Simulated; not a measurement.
The structure in question:

```yaml
crystal:
  lattice:
    - [5.46976, 0.00000, 0.00000]
    - [0.00000, 5.46976, 0.03419]
    - [0.00000, 0.03419, 5.46976]
  atoms:
    - { symbol: Si, position: [0.50000, 0.00000, 0.00000] }
    - { symbol: Si, position: [0.75000, 0.25000, 0.25000] }
    - { symbol: Si, position: [0.00000, 0.50000, 0.00000] }
    - { symbol: Si, position: [0.25000, 0.75000, 0.25000] }
    - { symbol: Si, position: [0.00000, 0.00000, 0.50000] }
    - { symbol: Si, position: [0.25000, 0.25000, 0.75000] }
    - { symbol: Si, position: [0.50000, 0.50000, 0.50000] }
    - { symbol: Si, position: [0.75000, 0.75000, 0.75000] }
```

Describe what this structure looks like.

Answer. The element is silicon. Strictly the space group is Imma (No. 74, within 0.01 Å). It is a distorted form of a face-centred cubic structure, space group Fd-3m (No. 227) within 0.25 Å: diamond. The cell holds eight atoms. Each Si is bonded to four Si in a tetrahedral arrangement at 2.36 to 2.38 Å. The bonds build a three-dimensional framework.

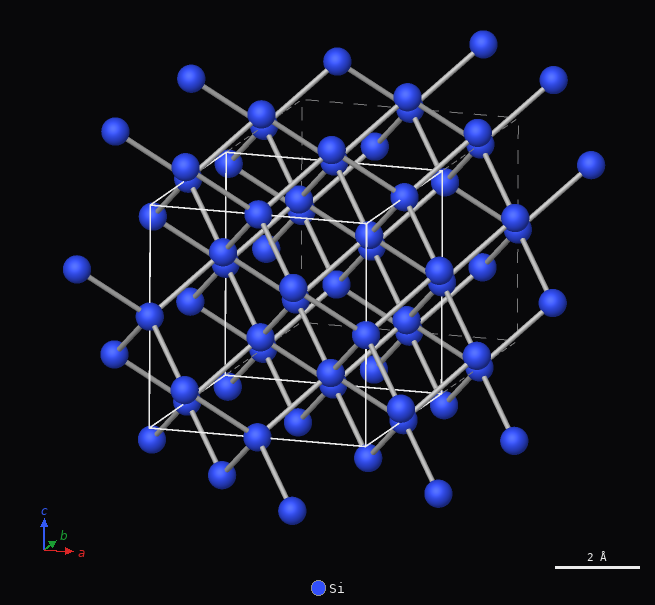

Crystal structure, ball-and-stick style, seen slightly off an axis. The solid box is one drawn cell (a repeat of the simulation cell), and 1×2×1 cells are shown. Neighbours across the faces are drawn wherever a bond reaches them.

The structure comes from a measured structure from the Crystallography Open Database. The cell was then strained or its atoms displaced on purpose. The program was used for an electronic-structure calculation on it.

Time and hardware: the PBE single point behind this (2 atoms in its input) took 1.6 s (wall time) on one thread of Arm Neoverse V2, with a peak memory of 0.3 GiB. Launch command: `dft run input.yaml --threads 1 --pin off --max-ram 2560MiB --backend cpu --events-out ev --progress --plain --runs-dir out`. The host was shared, and the program was a development build.
